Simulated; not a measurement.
Zn₂InCuSe₄: single-point calculation

System: Zn₂InCuSe₄ (8 atoms in the cell).
Method: DFT PBEsol, scalar-relativistic, plane waves, PAW, no spin polarisation.

The structure derives from a Materials Project entry. Figures and captions count atoms from 1; the log counts them from 0 in places.

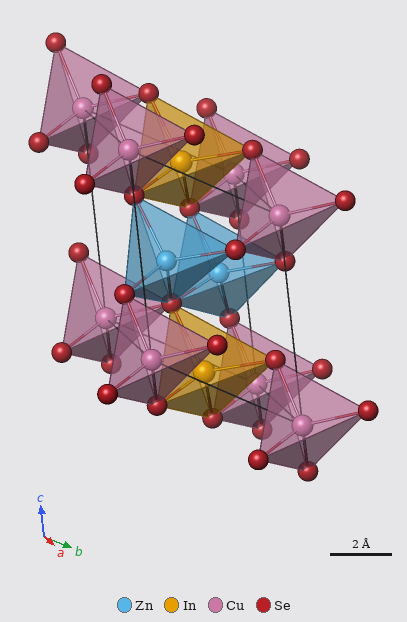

Fig. 1: The structure (polyhedral view of the cell of the calculation, seen slightly off an axis; polyhedra are completed across the faces of the cell). An atom can appear more than once, as a periodic image.

### Key numbers

```tsv
quantity	value
outcome	converged
space group (tolerance 0.01 Å)	I-42m (121)
electrons treated	120
free energy	−40376.9896 eV
Fermi energy	7.279 eV
gap on the k-point mesh	0.12 eV
pressure	−2.87 GPa
largest force (length of the vector)	0.096 eV/Å
hardware	2 threads of Arm Neoverse N1, 98 GiB of memory available, shared host
wall time	1.8 min (CPU time 3.6 min)
peak memory	0.67 GiB
```

### The input
```yaml
crystal:
  lattice:
    - [5.804224, 0.0, 0.0]
    - [0.0, 5.804224, 0.0]
    - [-2.902112, -2.902112, 5.797922]
  atoms:
    - { symbol: Zn, position: [0.25, 0.75, 0.5] }
    - { symbol: Zn, position: [0.75, 0.25, 0.5] }
    - { symbol: In, position: [0.5, 0.5, 0.0] }
    - { symbol: Cu, position: [0.0, 0.0, 0.0] }
    - { symbol: Se, position: [0.36393, 0.36393, 0.256161] }
    - { symbol: Se, position: [0.63607, 0.107769, 0.743839] }
    - { symbol: Se, position: [0.892231, 0.892231, 0.256161] }
    - { symbol: Se, position: [0.107769, 0.63607, 0.743839] }
basis:
  ecutwfc: 420
  fft_grid_basis: typed
kpoints:
  mp_grid: { grid: [6, 6, 6] }
hamiltonian:
  xc: pbesol
  pseudopotentials: { kind: paw }
scf:
  occupations: { method: gaussian, width: 0.05 }
output:
  forces: true
  stress: true
  eigenvalues: true
  bader: true
  write_density: true
  volumetric_format: npy
  elf: true
```

Launched with:
```bash
dft run input.yaml --threads 2 --pin off --max-ram 4096MiB --backend cpu --events-out ev --progress --plain --runs-dir out
```

### What the program printed
```
Engine: dft, aarch64-unknown-linux-gnu
Pseudopotentials: kind: paw
Pseudopotential: Zn, paw, valence charge 12, recommended cutoff 420 eV (normal), Zn.paw
Pseudopotential: In, paw, valence charge 13, recommended cutoff 420 eV (normal), In.paw
Pseudopotential: Cu, paw, valence charge 19, recommended cutoff 420 eV (normal), Cu.paw
Pseudopotential: Se, paw, valence charge 16, recommended cutoff 420 eV (normal), Se.paw
Functional definition: PBEsol
  exchange = pbesol_x
  correlation = pbesol_c
Crystal: 8 atoms, lattice volume = 195.326 Å³
Basis set: ecut = 420 eV, 3811 PW (Γ), exchange–correlation on 80×80×96 points (8 copies of the dense FFT grid, shifted against one another)
Bands: 72, of which v1, the nominal top of the filled ones, is band 60 counted from 1 (59 counted from 0)
Symmetry: 8 space group operations
Space group: I-42m (ITA 121), of the structure as read, at distance tolerance 5.8e-5 Å
k-points: 30 of 216 (time reversal used)
Non-local potential: Zn, projectors of the file, l = 0: 2, l = 1: 2, l = 2: 3, l = 3: 1
Non-local potential: In, projectors of the file, l = 0: 2, l = 1: 2, l = 2: 2, l = 3: 2
Non-local potential: Cu, projectors of the file, l = 0: 3, l = 1: 2, l = 2: 3, l = 3: 1
Non-local potential: Se, projectors of the file, l = 0: 2, l = 1: 2, l = 2: 3, l = 3: 1
PAW form: soft (Blöchl's): semilocal exchange-correlation on the pseudo side does not see the compensation charge
PAW frozen core: Zn, regenerated for the run's functional, and the local potential with it (the file was generated under x = pbe(κ = 0.804, μ = 0.2195149727645171), c = pbe(β = 0.06672455060314922))
PAW frozen core: In, regenerated for the run's functional, and the local potential with it (the file was generated under x = pbe(κ = 0.804, μ = 0.2195149727645171), c = pbe(β = 0.06672455060314922))
PAW frozen core: Cu, regenerated for the run's functional, and the local potential with it (the file was generated under x = pbe(κ = 0.804, μ = 0.2195149727645171), c = pbe(β = 0.06672455060314922))
PAW frozen core: Se, regenerated for the run's functional, and the local potential with it (the file was generated under x = pbe(κ = 0.804, μ = 0.2195149727645171), c = pbe(β = 0.06672455060314922))
PAW one-centre angular grid: Zn, 590 points (default); XC on 64 Gauss nodes
PAW one-centre angular grid: In, 590 points (default); XC on 64 Gauss nodes
PAW one-centre angular grid: Cu, 590 points (default); XC on 64 Gauss nodes
PAW one-centre angular grid: Se, 590 points (default); XC on 64 Gauss nodes
Initial density: superposition of atomic densities (neutral atoms: chi_scale 0, normalization atom), corrected by the library's trained network
Initial wavefunctions: pseudopotential atomic-orbital guess
Functional: x = pbesol(κ = 0.804, μ = 0.12345679012345678), c = pbesol(β = 0.046)
SCF iter   1: F=—  HF=-40377.002034 eV  |F-HF|=—  |Δ(HF+E_count)|=         —  Δρ=6.05e-3  dr2=5.36e-2  ethr=1.77e-3  ⟨swp⟩=6.0  Hψ=7676  notcnv=0  defer=13
preconditioner: auto → Resta (q_TF=auto, 2.516 Å⁻¹)  ε∞=5.2  [insulator: Δε(μ)=0.059 eV  Ē_g=11.057 eV  σ=0.050 eV  W_gap=0.58  n_scr=60 (ndim 8)  ℏωp=22.5 eV  f_vac=0.136  D(μ)=0.22/eV (n_scr^D=0)  ε∞_Penn≈5.2]
SCF iter   2: F=—  HF=-40376.998896 eV  |F-HF|=—  |Δ(HF+E_count)|=   3.14e-3  Δρ=5.36e-3  dr2=4.13e-2  ethr=4.47e-5  ⟨swp⟩=2.0  Hψ=4465  notcnv=0  defer=185
SCF iter   3: F=—  HF=-40376.990587 eV  |F-HF|=—  |Δ(HF+E_count)|=   8.31e-3  Δρ=1.93e-3  dr2=6.68e-3  ethr=3.44e-5  ⟨swp⟩=2.0  Hψ=3950  notcnv=0  defer=185
SCF iter   4: F=—  HF=-40376.989487 eV  |F-HF|=—  |Δ(HF+E_count)|=   1.10e-3  Δρ=6.07e-4  dr2=8.97e-4  ethr=5.57e-6  ⟨swp⟩=2.0  Hψ=2758  notcnv=0  defer=185
SCF iter   5: F=—  HF=-40376.989490 eV  |F-HF|=—  |Δ(HF+E_count)|=   2.65e-6  Δρ=2.52e-4  dr2=1.32e-4  ethr=7.48e-7  ⟨swp⟩=2.0  Hψ=2816  notcnv=0  defer=185
SCF iter   6: F=—  HF=-40376.989551 eV  |F-HF|=—  |Δ(HF+E_count)|=   6.12e-5  Δρ=1.17e-4  dr2=3.30e-5  ethr=1.10e-7  ⟨swp⟩=2.0  Hψ=2762  notcnv=0  defer=185
SCF iter   7: F=—  HF=-40376.989584 eV  |F-HF|=—  |Δ(HF+E_count)|=   3.31e-5  Δρ=3.20e-5  dr2=1.89e-6  ethr=2.75e-8  ⟨swp⟩=2.0  Hψ=2901  notcnv=0  defer=185
SCF iter   8: F=—  HF=-40376.989587 eV  |F-HF|=—  |Δ(HF+E_count)|=   2.77e-6  Δρ=1.33e-5  dr2=2.93e-7  ethr=1.57e-9  ⟨swp⟩=2.0  Hψ=2906  notcnv=0  defer=185
SCF iter   9: F=-40376.989587 eV  HF=-40376.989587 eV  |F-HF|=3.49e-9  |Δ(HF+E_count)|=   1.60e-7  Δρ=3.11e-6  dr2=1.39e-8  ethr=8.33e-11  ⟨swp⟩=9.1  Hψ=10318  notcnv=0
SCF 1 converged in 9 iterations: F = -40376.989587 eV  dr2 = 1.39e-8
  greatest PAW one-centre occupation: 1.000 electrons in one spin orbital (limit 2), on the Cu atom at site 3 (counted from 0), in its partial waves of l = 0
```

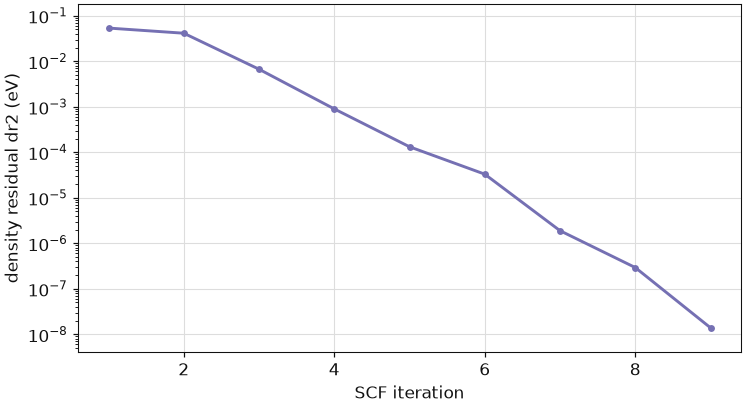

Fig. 2: Convergence of the self-consistent field: density residual dr2 against the SCF iteration. The residual falls at every step.

```
SCF converged after 9 iterations
Free energy (F): -40376.989587 eV
Harris-Foulkes:  -40376.989587 eV  (|F-HF|=3.49e-9)
Internal energy: -40376.989496 eV  (E = F + TS)
E sigma→0 (E₀):  -40376.989542 eV
Entropy (-TS):   -0.000091 eV (-0.011 meV/atom)
Fermi energy:    7.279493 eV
--- Per-component energies (eV) ---
  E_band       = -2142.512444
  E_kinetic    = 1277.383849
  E_local      = -21202.780693  (includes V_loc(G=0)·N_el)
  E_nonlocal   = -367.786699
  E_hartree    = 9775.936291
  E_xc         = -982.882367
  E_vxc        = -707.156477  (∫ρ·V_xc dr)
  E_paw        = -16775.197219  (= ΣΔE_a)
  E_vpaw       = -694.055411  (= ΣTr[D̂ρ^β])
  E_aug_tail   = -0.002764  (compensation charges beyond the density's cutoff)
  E_ewald      = -12107.730511
  E_core_change = 6.070616  (= ΣΔE_core)
  E_smearing   = -0.000091  (= −TS)
  E_closure    = 0.000000  (closes the sum)
  Σ components = -40376.989587   (vs F -40376.989587, Δ=0.00e0)
--- Forces (eV/Å), atoms counted from 1 ---
  atom   1  Zn    -0.00000000     0.00000000     0.00000000
  atom   2  Zn    -0.00000000     0.00000000     0.00000000
  atom   3  In    -0.00000000     0.00000000     0.00000000
  atom   4  Cu    -0.00000000     0.00000000     0.00000000
  atom   5  Se    -0.06733905    -0.06733905    -0.01383752
  atom   6  Se     0.06733905    -0.06733905     0.01383752
  atom   7  Se     0.06733905     0.06733905    -0.01383752
  atom   8  Se    -0.06733905     0.06733905     0.01383752
  max |Σ_I F_I| component: 1.11e-16 eV/Å
--- Stress (GPa, compression-positive) ---
       -2.893298       0.000000       0.000000
        0.000000      -2.893298      -0.000000
        0.000000      -0.000000      -2.826943
  P = ⅓ Tr σ = -2.8712 GPa (-28.712 kbar)
--- Band table (eV; the first three rows and the last of 30) ---
  k-point 0: bands = ["-103.7038", "-61.2789", "-61.2459", "-61.2459", "-40.3363", "-40.3363", "-40.3361", "-40.3361", "-40.3275", "-40.3275", "-40.3275", "-40.3275", "-40.3043", "-40.3043", "-40.3041", "-40.3041", "-40.2718", "-40.2718", "-40.2718", "-40.2718", "-40.2705", "-40.2704", "-40.2703", "-40.2703", "-7.5005", "-7.4875", "-7.4875", "-7.2912", "-7.2783", "-6.4424", "-5.2894", "-5.2766", "-5.2766", "0.3103", "0.3103", "0.3530", "0.3927", "0.4123", "0.4443", "0.5147", "0.5583", "0.5901", "0.5901", "1.3272", "2.0241", "2.4593", "3.6675", "3.6788", "3.9737", "3.9737", "4.2522", "4.2522", "5.0832", "5.1667", "5.1667", "5.6242", "6.0091", "7.1519", "7.2141", "7.2141", "7.3328", "9.4505", "9.6758", "11.5318", "11.5318", "11.8447", "12.1305", "12.4315", "12.4315", "12.4531", "13.3497", "13.3497"]
  k-point 1: bands = ["-103.7038", "-61.2789", "-61.2459", "-61.2459", "-40.3363", "-40.3363", "-40.3361", "-40.3361", "-40.3276", "-40.3275", "-40.3275", "-40.3275", "-40.3043", "-40.3043", "-40.3041", "-40.3041", "-40.2719", "-40.2718", "-40.2718", "-40.2718", "-40.2705", "-40.2704", "-40.2703", "-40.2703", "-7.5064", "-7.4867", "-7.4867", "-7.2912", "-7.2784", "-6.3741", "-5.3765", "-5.2799", "-5.2799", "0.2893", "0.3079", "0.3079", "0.3849", "0.4137", "0.4461", "0.5094", "0.5583", "0.5831", "0.5831", "1.4344", "1.9419", "2.5267", "3.7960", "3.8664", "4.0513", "4.0513", "4.2762", "4.2762", "4.9021", "5.2169", "5.2169", "5.6285", "5.9620", "6.5057", "7.0663", "7.0663", "8.2278", "9.5314", "9.7370", "10.7790", "10.7790", "11.2628", "11.5844", "12.0334", "12.5731", "12.5731", "14.4750", "14.4750"]
  k-point 2: bands = ["-103.7038", "-61.2789", "-61.2459", "-61.2459", "-40.3364", "-40.3362", "-40.3361", "-40.3361", "-40.3276", "-40.3275", "-40.3275", "-40.3275", "-40.3043", "-40.3043", "-40.3041", "-40.3041", "-40.2719", "-40.2718", "-40.2718", "-40.2717", "-40.2706", "-40.2704", "-40.2703", "-40.2703", "-7.5173", "-7.4851", "-7.4851", "-7.2914", "-7.2786", "-6.1880", "-5.6002", "-5.2863", "-5.2863", "0.2015", "0.3033", "0.3033", "0.3607", "0.4173", "0.4482", "0.4979", "0.5583", "0.5696", "0.5696", "1.5819", "1.8104", "2.8042", "3.9937", "4.1730", "4.1730", "4.2799", "4.3819", "4.3819", "4.4163", "5.3219", "5.3219", "5.6295", "5.8267", "6.2449", "6.7796", "6.7796", "8.9560", "9.8079", "9.8203", "9.8203", "9.9029", "10.4834", "10.8825", "11.5135", "13.2827", "13.2827", "14.9805", "15.2639"]
  k-point 29: bands = ["-103.7038", "-61.2789", "-61.2459", "-61.2459", "-40.3362", "-40.3362", "-40.3362", "-40.3362", "-40.3276", "-40.3276", "-40.3276", "-40.3275", "-40.3043", "-40.3043", "-40.3041", "-40.3041", "-40.2719", "-40.2719", "-40.2719", "-40.2718", "-40.2704", "-40.2704", "-40.2704", "-40.2703", "-7.5200", "-7.5017", "-7.4985", "-7.2881", "-7.2767", "-5.7642", "-5.5250", "-5.5128", "-5.5087", "0.3207", "0.3249", "0.3469", "0.3699", "0.4016", "0.5037", "0.5045", "0.5234", "0.5574", "0.5579", "1.3206", "1.7378", "2.0513", "2.4976", "4.0838", "4.3714", "4.5237", "4.5862", "4.8580", "5.0035", "5.2539", "5.6547", "5.9493", "6.3413", "6.3927", "6.7578", "6.8356", "8.6390", "9.2821", "10.0163", "10.5831", "12.0076", "12.1989", "12.2969", "12.9729", "13.0159", "13.0341", "13.3683", "13.4180"]
--- Bader charges: 8 sites ---
  site symbol  charge [e]  shift [e]
     0     Zn      0.7064     0.0009
     1     Zn      0.7064     0.0009
     2     In      0.9857     0.0026
     3     Cu      0.3370     0.0022
     4     Se     -0.6839     0.0016
     5     Se     -0.6839     0.0016
     6     Se     -0.6839     0.0016
     7     Se     -0.6839     0.0016
  estimated error of the sums over rays = 4.6e-4 e
```

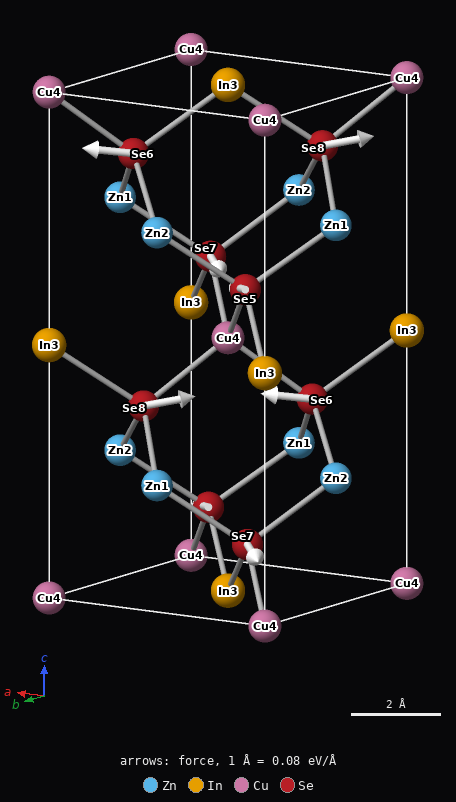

Fig. 3: Forces on the atoms as white arrows (ball-and-stick view of the cell 2 times as large as that of the calculation, set on its symmetry axes, seen at an oblique angle; atoms are numbered from 1 in the order of the input). The largest act on all 4 Se atoms (0.10 eV/Å). The geometry is not a stationary point of this energy.

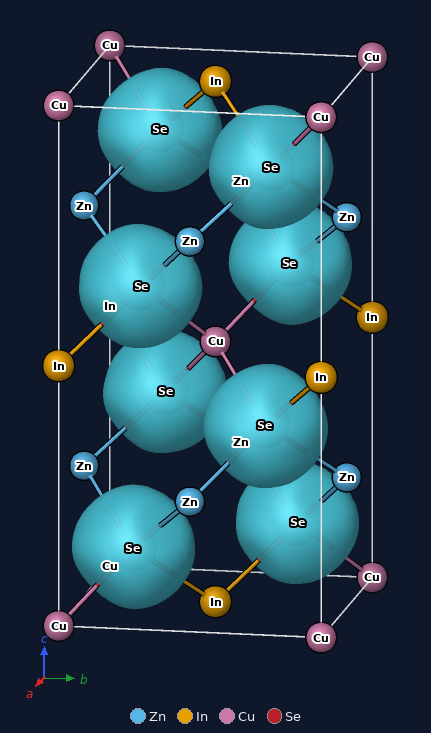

Fig. 4: Isosurface of the ELF at 0.6 (cyan), seen slightly off an axis. Core shells and regions of very low density are left out. Sticks mark near contacts. The outline is the cell set on symmetry axes. Values along the shortest contacts: Cu–Se (2.44 Å): the ELF is about 0.45 at the midpoint. Zn–Se (2.49 Å): the ELF is about 0.60 at the midpoint. The fields are those of the smooth PAW valence density.

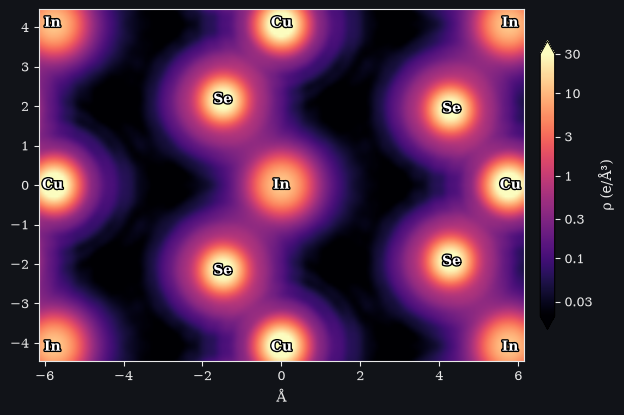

Fig. 5: Valence electron density on the (11̄0) plane of the conventional cell. The section cuts through In, Cu and Se sites. Cu–Se (2.44 Å): ρ is about 0.44 e/Å³ halfway. In–Se (2.63 Å): the density is about 0.41 e/Å³ at the midpoint. Away from the nuclei the density in this plane falls to 0.01 e/Å³ at its lowest.

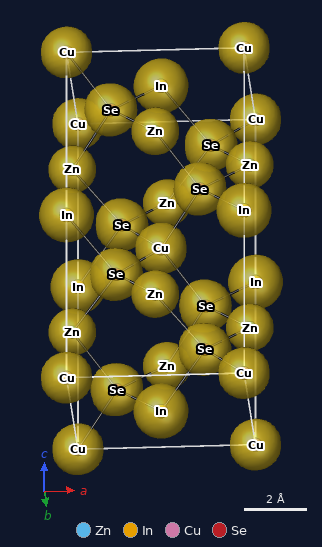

Fig. 6: Isosurface of the valence charge density (pseudo) at 0.8 e/Å³ (yellow), seen at an oblique angle. Sticks mark near contacts. The outline is the cell set on symmetry axes. At this value the density breaks into separate islands; it holds about 75 % of the electrons treated as valence (semicore included). It is pinched off along the Cu–Se (2.44 Å), Zn–Se (2.49 Å) and In–Se (2.63 Å) contacts. On the grid the lowest density along these lines, outside the cores, is 0.43 e/Å³ (Cu–Se, 2.44 Å), 0.4 e/Å³ (Zn–Se, 2.49 Å) and 0.4 e/Å³ (In–Se, 2.63 Å).
